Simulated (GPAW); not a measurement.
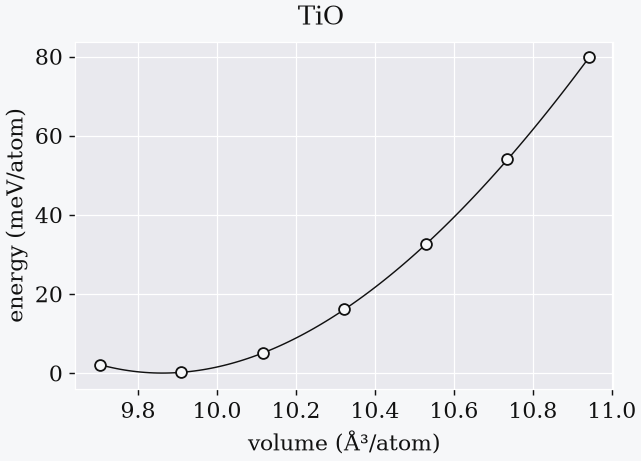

The figure shows the energy against volume for TiO, space group P-62m (No. 189).

Starting cell:
```
CELL_PARAMETERS angstrom
4.98909 0.00000 0.00000
-2.49454 4.32068 0.00000
0.00000 0.00000 2.87331
ATOMIC_POSITIONS crystal
Ti 0.00000 0.00000 0.00000
Ti 0.33333 0.66667 0.50000
Ti 0.66667 0.33333 0.50000
O 0.00000 0.39444 0.00000
O 0.39444 0.00000 0.00000
O 0.60556 0.60556 0.00000
```

Method: PAW DFT in plane waves, on a grid or in atomic orbitals, no spin polarisation; energies at scaled volumes of the given cell, shape and fractions fixed, counted from the fit's minimum, third-order Birch-Murnaghan fit (GPAW 26.7.0). Level: LDA.

- k mesh: 4×4×6
- occupations: Fermi–Dirac
- smearing width: 0.05 eV
- potentials: GPAW PAW data sets (gpaw data 1.2.1)
- wave cutoff: 800 eV
- program settings: basis pw

From this curve and the settings, what does the calculation give for the pressure at the same points?

The pressure falls from 3.87 GPa at volume 9.70 Å³/atom to −21.99 GPa at 10.94 Å³/atom, and changes sign near 9.85 Å³/atom.

```csv
volume (Å³/atom),pressure (GPa)
9.70,3.87
9.91,-1.73
10.12,-6.74
10.32,-11.22
10.53,-15.22
10.74,-18.79
10.94,-21.99
```

Note: the atomic fractions, and in a volume scan the shape, are frozen while scaling, which makes layered, chain and framework solids too stiff.

Time and hardware: the LDA equation of state behind this (6 atoms in its input) took 7.8 min (wall time) on one thread of Arm Neoverse V1. The host was shared, so the time is rough.
